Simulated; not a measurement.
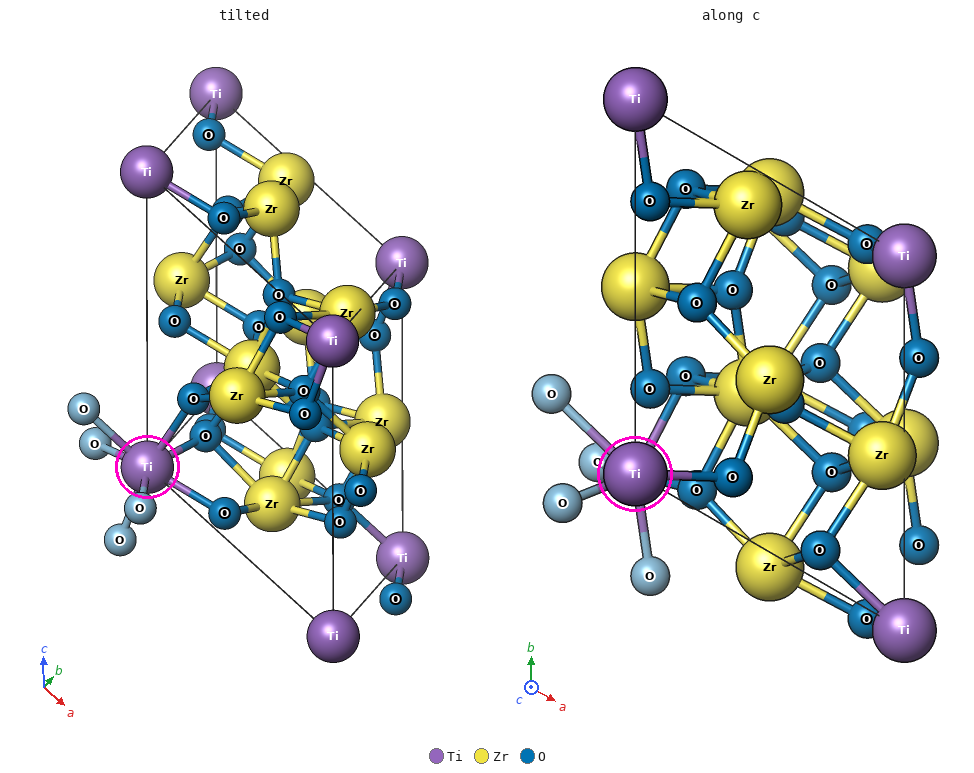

Structure drawing (ball-and-stick), viewed slightly off an axis and along the c axis. The outline marks the cell (the run's own, in a reduced setting). The neighbours of the ringed atom that lie outside the box are added in fainter colours.

The box has a = 6.79 Å, b = 7.32 Å, c = 7.32 Å, α = 90.59°, β = 116.46°, γ = 116.46°.

Bonding distances used: O–Ti up to 2.94 Å, O–Zr up to 2.66 Å (cut-off distances).

The composition is Zr₇TiO₁₆.

Question: Describe the environment of the Zr atoms.

Answer: Seven O at about 2.1 to 2.3 Å. Some metal-metal contacts may not be counted.

Question: Describe the circled atom and its bonds.

Answer: It is the only titanium atom in the cell, bonded to seven O at about 2.1 to 2.3 Å.

Question: How do the bonded atoms link up through the crystal?

Answer: The bonds build a three-dimensional framework.

The cell started as a structure as deposited in the Crystallography Open Database, repeated into a supercell with a point defect put in. Earlier steps of the study may have refined or changed the cell and positions. It was run through an electronic-structure code as a DFT input.

At this level of theory the cell isn't at rest (force components up to 1.5 eV/Å), so its distances can differ from those at equilibrium, the more so the softer the solid.

The run behind this (24 atoms in its input) took 84 s of wall time on one thread of Intel Xeon Platinum 8488C (Sapphire Rapids). The command was `dft run input.yaml --threads 1 --pin off --max-ram 3072MiB --backend cpu --events-out ev --progress --plain --runs-dir out`. The host was shared, and the program was a development build.
